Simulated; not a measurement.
System: NbIr.

Input file:

```
crystal:
  lattice:
    - [2.9062507931, 0.0, 0.0]
    - [0.0, 2.9062507931, 0.0]
    - [0.0, 0.0, 3.9367251074]
  atoms:
    - { symbol: Ir, position: [0.0, 0.0, 0.0] }
    - { symbol: Nb, position: [0.5, 0.5, 0.5] }
hamiltonian:
  xc: pbe
  pseudopotentials: { kind: paw }
kpoints:
  mp_grid: { grid: [9, 9, 7] }
scf:
  occupations: { method: fermi_dirac, width: 0.05 }
output:
  forces: true
  stress: true
  eigenvalues: true
  write_density: true
  write_potential: true
  elf: true
  volumetric_format: npy
```

Command:

```sh
dft run input.yaml --threads 2 --pin off --max-ram 5632MiB --backend cpu --events-out ev --progress --plain --runs-dir out
```

Below, planes, directions and counts refer to the conventional cell (a = 2.91 Å, b = 2.91 Å, c = 3.94 Å, α = 90.00°, β = 90.00°, γ = 90.00°).

Space group P4/mmm; computed pressure about −8 GPa in this cell.

These are results of an electronic-structure code, Kohn-Sham DFT of a periodic cell, PBE, built-in PAW, not measurements.

Q: What can the converged valence pseudo-density and electron localisation function tell about the bonding?

A: Nb–Ir (2.85 Å): ρ is about 0.33 e/Å³ halfway; the ELF is about 0.35 at the midpoint.

Q: Does the calculation make it a metal, or give it a gap?

A: It has no gap at the Fermi level in this calculation.

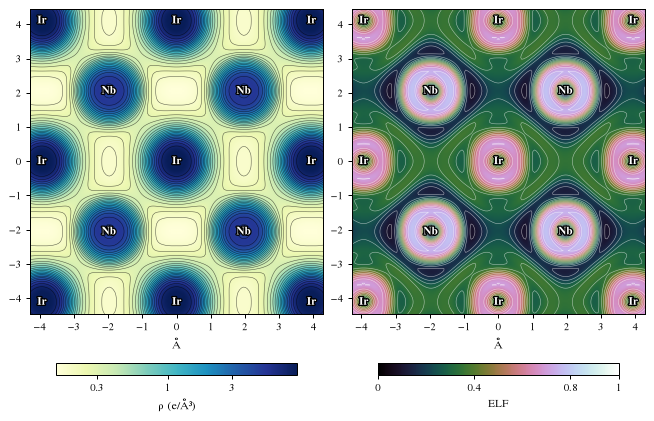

Computed valence pseudo-density and electron localisation function on the (110) plane of the conventional cell, in this order. 

Core electrons are frozen (PAW), and the valence fields are smoothed inside the atomic spheres.
